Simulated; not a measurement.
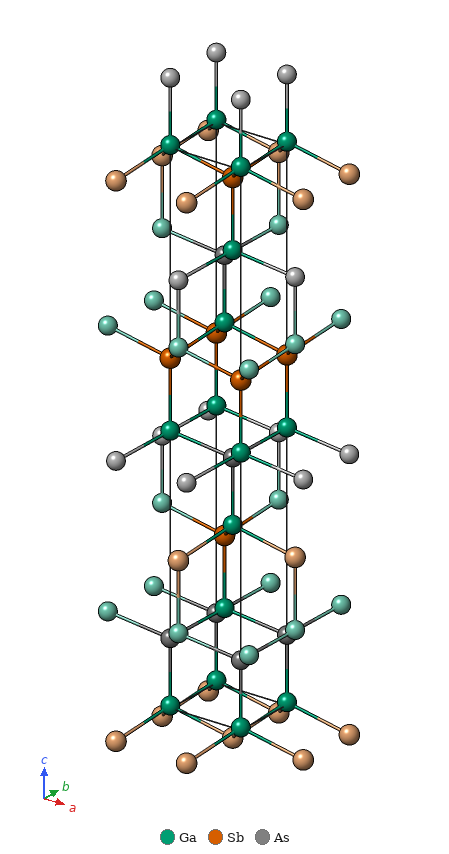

Shown here is a ball-and-stick view of the crystal, taken slightly off an axis. Lines trace the edges of the conventional unit cell. Bonded atoms from the next cells complete the picture, in fainter colours.

Question: Read off the composition.

Answer: Ga2SbAs. The cell holds 6 Ga, 3 Sb, 3 As, counting shared atoms by their share.

Question: What kind of lattice is this?

Answer: Rhombohedral (trigonal R) lattice; the crystal system is trigonal.

Question: Space group?

Answer: R3m (No. 160), with Ga on 3a, Ga on 3a, Sb on 3a and As on 3a.

Question: What surrounds each Sb atom?

Answer: Four Ga in a tetrahedral arrangement.

Question: What is As bonded to?

Answer: Each As has four Ga in a tetrahedral arrangement.

Question: Describe the bonded network.

Answer: The bonds build a three-dimensional framework.

Provenance: a structure listed in the Materials Project, with elements exchanged, so it need not be a known form of the compound. The structure drawn was relaxed with the program, DFT PBEsol, scalar-relativistic, plane waves, PAW.

A run of the PBEsol cell relaxation behind this (12 atoms in its input) took 4.2 min of wall time on 2 threads of Arm Neoverse V2, with a peak memory of 1.7 GiB. The host was shared, so the time is rough. The program was a development build.
